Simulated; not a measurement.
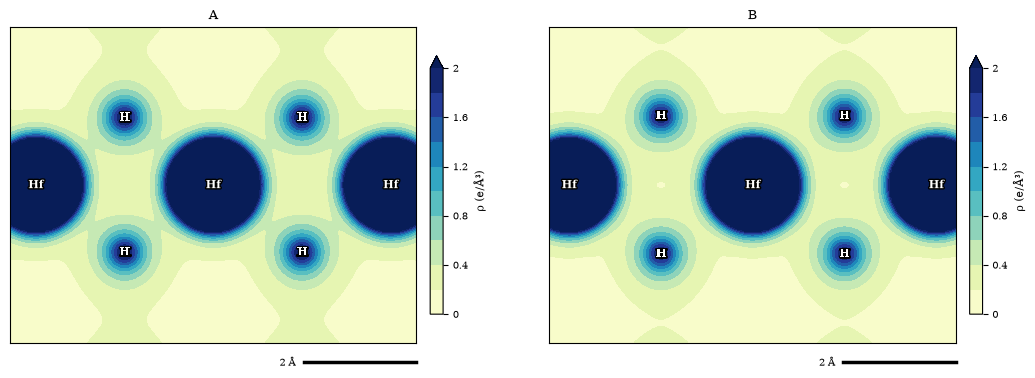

HfH₂. The valence pseudo-density of two cells that differ in size and shape, on the (110) plane of each (indices in the axes of the calculation cell), at one length scale and on one colour scale: B has 8.6 Å³ an atom and A 7.8.

Space group I4/mmm.

Theory: DFT r2SCAN, scalar-relativistic, plane waves, PAW.

In a PAW calculation such maps are meaningful between the atoms, not at the nuclei.

The larger cell:

```
Hf H
1.0
    -1.73246    1.73246    2.15357
     1.73246   -1.73246    2.15357
     1.73246    1.73246   -2.15357
Hf H
1 2
Direct
  0.00000 0.00000 0.00000
  0.75000 0.25000 0.50000
  0.25000 0.75000 0.50000
```

The smaller cell: a = 3.154 Å, b = 3.154 Å, c = 3.154 Å, α = 115.07°, β = 115.07°, γ = 98.77°.

What changes from the larger cell to the smaller?

Answer. From the larger cell to the smaller, the shortest Hf–H contact goes from 2.04 to 1.98 Å, and the density at its midpoint from 0.63 to 0.76 e/Å³; the pressure goes from 0.0 to 17 GPa.

Wall times with 3 atoms in the input: r2SCAN single point, 48 s on one thread of Intel Xeon Platinum 8488C (Sapphire Rapids); r2SCAN fixed-volume relaxation, 59 s on one thread of Arm Neoverse V1. Each time covers all that its run computed. The hosts were shared with other jobs. The program was a development build.
